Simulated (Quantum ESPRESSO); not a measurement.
# SnSeS (P3m1) in Quantum ESPRESSO: single point with PBEsol

Aim: the single point of SnSeS with PBEsol.

Program: Quantum ESPRESSO 7.5. These are calculated values, not measurements. Logs are shortened: lines on timing, memory, paths and dates and some standing lists are left out, and cuts for length are marked.

## Step 1: Starting point

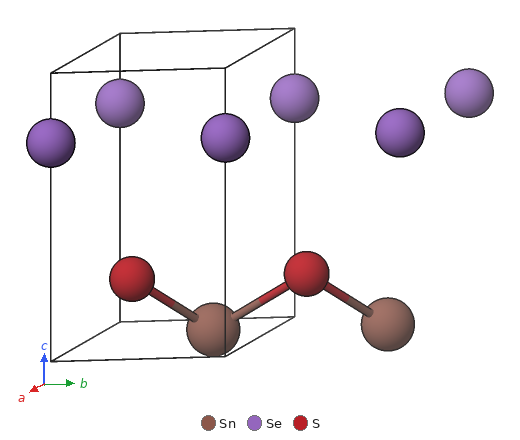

The structure, seen slightly off an axis (tin brown, selenium purple, sulfur red).

The cell comes from a database or a generator and needn't be the stable form of this composition.

## Step 2: Single point, PBEsol

run.py reads:

```python
import numpy as np
from ase.calculators.espresso import Espresso, EspressoProfile
from ase.io import read

atoms = read('SnSeS.cif')

input_data = {
    'control': {'calculation': 'scf', 'prefix': 'pwscf', 'outdir': './tmp', 'tprnfor': True, 'tstress': True, 'disk_io': 'nowf'},
    'system': {'ecutwfc': 68.0, 'ecutrho': 544.0, 'nbnd': 20, 'occupations': 'smearing', 'smearing': 'fd', 'degauss': 0.00367493},
    'electrons': {'conv_thr': 6e-10, 'electron_maxstep': 120, 'mixing_beta': 0.5},
}
pseudopotentials = {'S': 's_pbesol_v1.4.uspp.F.UPF', 'Se': 'se_pbesol_v1.uspp.F.UPF', 'Sn': 'sn_pbesol_v1.4.uspp.F.UPF'}
profile = EspressoProfile(command='mpirun -n 2 pw.x -nk 2', pseudo_dir='pseudo')
dft = Espresso(profile=profile, input_data=input_data, pseudopotentials=pseudopotentials, kpts=(8, 8, 4), koffset=(0, 0, 0))
atoms.calc = dft

print(f'energy {atoms.get_potential_energy():.8f} eV')
print('forces (eV/A)')
print(np.round(atoms.get_forces(), 6))
print('stress (eV/A^3, Voigt)')
print(np.round(atoms.get_stress(), 8))
print(f'Fermi level {dft.get_fermi_level():.4f} eV')
```

SnSeS.cif reads:

```cif
data_SnSeS
_cell_length_a 3.76020271
_cell_length_b 3.76020271
_cell_length_c 6.36402501
_cell_angle_alpha 90.00000000
_cell_angle_beta 90.00000000
_cell_angle_gamma 120.00000000
_space_group_name_H-M_alt 'P1'
_space_group_name_Hall 'P 1'
_space_group_IT_number 1
loop_
_space_group_symop_operation_xyz
'x,y,z'
loop_
_atom_site_label
_atom_site_type_symbol
_atom_site_symmetry_multiplicity
_atom_site_Wyckoff_symbol
_atom_site_fract_x
_atom_site_fract_y
_atom_site_fract_z
_atom_site_occupancy
Sn1 Sn 1 a 0.3333333333 0.6666666667 0.0076460600 1
Se1 Se 1 a 0.0000000000 0.0000000000 0.7577104000 1
S1 S 1 a 0.6666666667 0.3333333333 0.2346445400 1
```

Potentials or basis: GBRV 1.5 PBEsol.

The run is started by

```console
$ OMP_NUM_THREADS=1 python run.py
```

The log of the run:

```text
energy -3079.16919692 eV
forces (eV/A)
[[ 0.        0.       -0.004127]
 [ 0.        0.       -0.049365]
 [ 0.        0.        0.053492]]
stress (eV/A^3, Voigt)
[ 0.00668786  0.00668786  0.00122115 -0.         -0.          0.        ]
Fermi level 6.1057 eV
```

espresso.pwi:

```text
&CONTROL
   calculation      = 'scf'
   tstress          = .true.
   tprnfor          = .true.
   outdir           = './tmp'
   prefix           = 'pwscf'
   disk_io          = 'nowf'
   pseudo_dir       = 'pseudo'
/
&SYSTEM
   nbnd             = 20
   ecutwfc          = 68.0
   ecutrho          = 544.0
   occupations      = 'smearing'
   degauss          = 0.00367493
   smearing         = 'fd'
   ntyp             = 3
   nat              = 3
   ibrav            = 0
/
&ELECTRONS
   electron_maxstep = 120
   conv_thr         = 6e-10
   mixing_beta      = 0.5
/
&IONS
/
&CELL
/
&FCP
/
&RISM
/
ATOMIC_SPECIES
Sn 118.71 sn_pbesol_v1.4.uspp.F.UPF
Se 78.971 se_pbesol_v1.uspp.F.UPF
S 32.06 s_pbesol_v1.4.uspp.F.UPF

K_POINTS automatic
8 8 4  0 0 0

CELL_PARAMETERS angstrom
3.76020271000000 0.00000000000000 0.00000000000000
-1.88010135500000 3.25643107023909 0.00000000000000
0.00000000000000 0.00000000000000 6.36402501000000

ATOMIC_POSITIONS angstrom
Sn -0.0000000002 2.1709540469 0.0486597171  
Se 0.0000000000 0.0000000000 4.8220879359  
S 1.8801013552 1.0854770233 1.4932837210
```

espresso.pwo:

```text
This program is part of the open-source Quantum ESPRESSO suite
     for quantum simulation of materials; please cite
         "P. Giannozzi et al., J. Phys.:Condens. Matter 21 395502 (2009);
         "P. Giannozzi et al., J. Phys.:Condens. Matter 29 465901 (2017);
         "P. Giannozzi et al., J. Chem. Phys. 152 154105 (2020);
     in publications or presentations arising from this work. More details at

Warning: card &CELL ignored
Warning: card &FCP ignored
Warning: card &RISM ignored

     Message from routine setup:
     using ibrav=0 with symmetry is DISCOURAGED, use correct ibrav instead

     K-points division:     npool     =       2
     Subspace diagonalization in iterative solution of the eigenvalue problem:
     a serial algorithm will be used

     G-vector sticks info
     --------------------
     sticks:   dense  smooth     PW     G-vecs:    dense   smooth      PW
     Sum        1891     955    271               112703    39933    6183

     Using Slab Decomposition

     bravais-lattice index     =            0
     lattice parameter (alat)  =       7.1058  a.u.
     unit-cell volume          =     525.8739 (a.u.)^3
     number of atoms/cell      =            3
     number of atomic types    =            3
     number of electrons       =        26.00
     number of Kohn-Sham states=           20
     kinetic-energy cutoff     =      68.0000  Ry
     charge density cutoff     =     544.0000  Ry
     scf convergence threshold =      6.0E-10
     mixing beta               =       0.5000
     number of iterations used =            8  plain     mixing
     Exchange-correlation= SLA  PW   PSX  PSC
                           (   1   4  10   8   0   0   0)

     celldm(1)=   7.105753  celldm(2)=   0.000000  celldm(3)=   0.000000
     celldm(4)=   0.000000  celldm(5)=   0.000000  celldm(6)=   0.000000

     crystal axes: (cart. coord. in units of alat)
               a(1) = (   1.000000   0.000000   0.000000 )
               a(2) = (  -0.500000   0.866025   0.000000 )
               a(3) = (   0.000000   0.000000   1.692469 )

     reciprocal axes: (cart. coord. in units 2 pi/alat)
               b(1) = (  1.000000  0.577350 -0.000000 )
               b(2) = (  0.000000  1.154701  0.000000 )
               b(3) = (  0.000000 -0.000000  0.590853 )

     PseudoPot. # 1 for Sn read from file:
     sn_pbesol_v1.4.uspp.F.UPF
     Pseudo is Ultrasoft + core correction, Zval = 14.0
     Generated by new atomic code, or converted to UPF format
     Using radial grid of  891 points,  6 beta functions with:
                l(1) =   0
                l(2) =   0
                l(3) =   1
                l(4) =   1
                l(5) =   2
                l(6) =   2
     Q(r) pseudized with  8 coefficients,  rinner =    1.350   1.350   1.350
                                                       1.350   1.350

     PseudoPot. # 2 for Se read from file:
     se_pbesol_v1.uspp.F.UPF
     Pseudo is Ultrasoft + core correction, Zval =  6.0
     Generated by new atomic code, or converted to UPF format
     Using radial grid of  877 points,  6 beta functions with:
                l(1) =   0
                l(2) =   0
                l(3) =   1
                l(4) =   1
                l(5) =   2
                l(6) =   2
     Q(r) pseudized with  8 coefficients,  rinner =    1.300   1.300   1.300
                                                       1.300   1.300

     PseudoPot. # 3 for S  read from file:
     s_pbesol_v1.4.uspp.F.UPF
     Pseudo is Ultrasoft + core correction, Zval =  6.0
     Generated by new atomic code, or converted to UPF format
     Using radial grid of  907 points,  6 beta functions with:
                l(1) =   0
                l(2) =   0
                l(3) =   1
                l(4) =   1
                l(5) =   2
                l(6) =   2
     Q(r) pseudized with  8 coefficients,  rinner =    1.300   1.300   1.300
                                                       1.300   1.300

     atomic species   valence    mass     pseudopotential
     Sn               14.00   118.71000     Sn( 1.00)
     Se                6.00    78.97100     Se( 1.00)
     S                 6.00    32.06000     S ( 1.00)

      6 Sym. Ops. (no inversion) found

   Cartesian axes

     site n.     atom                  positions (alat units)
         1        Sn     tau(   1) = (  -0.0000000   0.5773503   0.0129407  )
         2        Se     tau(   2) = (   0.0000000   0.0000000   1.2824011  )
         3        S      tau(   3) = (   0.5000000   0.2886751   0.3971285  )

     number of k points=    35  Fermi-Dirac smearing, width (Ry)=  0.0037
                       cart. coord. in units 2pi/alat
        k(    1) = (   0.0000000   0.0000000   0.0000000), wk =   0.0078125
        k(    2) = (   0.0000000   0.0000000   0.1477132), wk =   0.0156250
        k(    3) = (   0.0000000   0.0000000  -0.2954265), wk =   0.0078125
        k(    4) = (   0.0000000   0.1443376   0.0000000), wk =   0.0468750
        k(    5) = (   0.0000000   0.1443376   0.1477132), wk =   0.0468750
        k(    6) = (   0.0000000   0.1443376  -0.2954265), wk =   0.0468750
[... 27 lines left out ...]
        k(   34) = (  -0.1250000  -0.3608439   0.1477132), wk =   0.0937500
        k(   35) = (  -0.1250000  -0.5051815   0.1477132), wk =   0.0937500

     Dense  grid:   112703 G-vectors     FFT dimensions: (  54,  54,  90)

     Smooth grid:    39933 G-vectors     FFT dimensions: (  40,  40,  64)

     Initial potential from superposition of free atoms

     starting charge      24.9999, renormalised to      26.0000
     Starting wfcs are   17 randomized atomic wfcs +    3 random wfcs

     Self-consistent Calculation

     iteration #  1     ecut=    68.00 Ry     beta= 0.50
     Davidson diagonalization with overlap
     ethr =  1.00E-02,  avg # of iterations =  8.3

     total energy              =    -226.18087968 Ry
     estimated scf accuracy    <       0.50297363 Ry

     iteration #  2     ecut=    68.00 Ry     beta= 0.50
     Davidson diagonalization with overlap
     ethr =  1.93E-03,  avg # of iterations =  2.0
[... 50 lines left out ...]
     total energy              =    -226.31478144 Ry
     estimated scf accuracy    <       0.00000002 Ry

     iteration # 10     ecut=    68.00 Ry     beta= 0.50
     Davidson diagonalization with overlap
     ethr =  8.96E-11,  avg # of iterations =  9.1

     End of self-consistent calculation

          k = 0.0000 0.0000 0.0000 (  5011 PWs)   bands (ev):

   -15.4446 -15.4446 -15.4089 -15.3898 -15.3898  -8.0842  -6.3599  -0.1036
     4.6883   4.6883   5.3099   5.5735   5.5735   6.8818   8.8126  10.4547
    10.4547  13.5641  14.6500  14.6502

          k = 0.0000 0.0000 0.1477 (  5000 PWs)   bands (ev):

   -15.4446 -15.4446 -15.4089 -15.3898 -15.3898  -8.0392  -6.4573   0.1822
     4.4910   4.6809   4.6809   5.5962   5.5962   7.5037   8.8274  10.3769
    10.3769  13.7742  14.4577  14.4579
[... 55 lines left out ...]
          k = 0.0000 0.4330-0.2954 (  4980 PWs)   bands (ev):

   -15.4967 -15.4214 -15.4142 -15.3719 -15.3693  -6.7481  -5.8992  -1.0584
     1.3304   3.3234   3.5982   4.7015   5.1725   6.8266  10.0380  11.0023
    11.8460  11.8628  15.1866  15.8170

          k = 0.0000-0.5774 0.0000 (  4994 PWs)   bands (ev):

   -15.5063 -15.4208 -15.4174 -15.3657 -15.3623  -6.3814  -5.8466  -1.4258
     1.1978   2.9868   3.0710   4.6526   5.2982   6.7724   9.6180  11.2760
    11.3881  12.4897  15.0881  15.7783

          k = 0.0000-0.5774 0.1477 (  4976 PWs)   bands (ev):

   -15.5064 -15.4208 -15.4174 -15.3657 -15.3623  -6.3563  -5.8660  -1.4677
     1.0572   3.1112   3.2496   4.8608   5.1967   6.5652   9.7738  11.3043
    11.6426  11.6879  14.9401  16.2638

          k = 0.0000-0.5774-0.2954 (  4988 PWs)   bands (ev):

   -15.5064 -15.4208 -15.4175 -15.3657 -15.3623  -6.3287  -5.8881  -1.5073
     0.9308   3.1546   3.5907   4.8795   5.0948   6.5400   9.9330  10.7124
    11.5082  11.9228  15.5497  15.9500

          k = 0.1250 0.2165 0.0000 (  4993 PWs)   bands (ev):

   -15.4640 -15.4326 -15.3995 -15.3965 -15.3831  -7.6148  -6.0688  -0.2025
     2.7614   3.0810   4.5086   4.9935   5.4482   8.0513  10.1485  10.3942
    11.3333  12.8267  13.5258  14.9973
[... 79 lines left out ...]
          k = 0.2500 0.5774-0.2954 (  4982 PWs)   bands (ev):

   -15.4783 -15.4489 -15.3980 -15.3789 -15.3692  -6.0564  -5.8286  -1.5821
     1.4198   1.7930   2.4730   4.9467   5.1669   7.8977  10.6099  10.6412
    12.0084  13.3762  13.8540  15.0038

          k = 0.0000-0.1443 0.1477 (  4989 PWs)   bands (ev):

   -15.4523 -15.4380 -15.4038 -15.3938 -15.3889  -7.8797  -6.3457   0.1405
     3.5574   4.3285   4.4646   5.0487   5.6163   8.0037   9.4580  10.4632
    10.6599  13.1757  13.9559  14.8919

          k = 0.0000-0.2887 0.1477 (  4995 PWs)   bands (ev):

   -15.4737 -15.4263 -15.4059 -15.3868 -15.3826  -7.4257  -6.0744  -0.1894
     2.1329   3.5340   3.7345   5.0965   5.4675   7.7613   9.7330  11.1483
    11.2622  12.2935  14.2296  15.2297

          k = 0.0000-0.4330 0.1477 (  4978 PWs)   bands (ev):

   -15.4967 -15.4214 -15.4141 -15.3719 -15.3693  -6.7870  -5.8511  -0.9902
     1.2970   3.1411   3.2754   5.1040   5.2821   6.9757   9.7709  11.0402
    11.5652  11.8813  15.1950  16.0124

          k =-0.1250-0.3608 0.1477 (  4988 PWs)   bands (ev):

   -15.4821 -15.4291 -15.4065 -15.3866 -15.3698  -7.0152  -5.8932  -0.6704
     1.7025   2.8329   3.4923   4.7565   5.2368   7.7691  10.1824  11.2760
    11.4801  12.2305  13.9976  15.2844

          k =-0.1250-0.5052 0.1477 (  4978 PWs)   bands (ev):

   -15.4961 -15.4288 -15.4114 -15.3723 -15.3645  -6.4097  -5.8123  -1.3654
     1.2038   2.6410   3.1135   4.7363   5.0485   7.2566  10.3528  11.3074
    11.4073  11.9999  14.9690  16.0459

     the Fermi energy is     6.1057 ev

!    total energy              =    -226.31478150 Ry
     estimated scf accuracy    <          2.3E-10 Ry
     smearing contrib. (-TS)   =      -0.00000071 Ry
     internal energy E=F+TS    =    -226.31478080 Ry

     The total energy is F=E-TS. E is the sum of the following terms:
     one-electron contribution =    -104.91404430 Ry
     hartree contribution      =      66.57193141 Ry
     xc contribution           =     -80.35474896 Ry
     ewald contribution        =    -107.61791894 Ry

     convergence has been achieved in  10 iterations

     Forces acting on atoms (cartesian axes, Ry/au):

     atom    1 type  1   force =     0.00000000    0.00000000   -0.00016052
     atom    2 type  2   force =     0.00000000    0.00000000   -0.00191998
     atom    3 type  3   force =     0.00000000    0.00000000    0.00208050

     Total force =     0.002836     Total SCF correction =     0.000038

     Computing stress (Cartesian axis) and pressure

          total   stress  (Ry/bohr**3)                   (kbar)     P=       -7.80
  -0.00007284  -0.00000000   0.00000000          -10.72       -0.00        0.00
  -0.00000000  -0.00007284   0.00000000           -0.00      -10.72        0.00
   0.00000000   0.00000000  -0.00001330            0.00        0.00       -1.96

=------------------------------------------------------------------------------=
   JOB DONE.
=------------------------------------------------------------------------------=
```

It took 49 s on 2 MPI ranks of Arm Neoverse V1, shared host; peak memory 0.6 GiB.

What came out:

```
Free energy            : -3079.1695 eV
Pressure               : -0.8 GPa
Largest force          : 0.053 eV/Å
Band gap on the k mesh : 0.92 eV, indirect (least direct gap 1.31 eV)
```

Forces in eV/Å, atoms in the order of the input:
```
Sn   0.000  0.000 -0.004
Se   0.000  0.000 -0.049
S    0.000  0.000  0.053
```

Stress tensor (GPa, compression positive):
```
-1.07  0.00  0.00
 0.00 -1.07  0.00
 0.00  0.00 -0.20
```

Caveat: spin-orbit coupling is left out, which moves the levels of the heavy elements; this functional lacks dispersion, which binds the layers, so the pressure and a relaxed spacing across them are unreliable. A k mesh can miss the band edges.
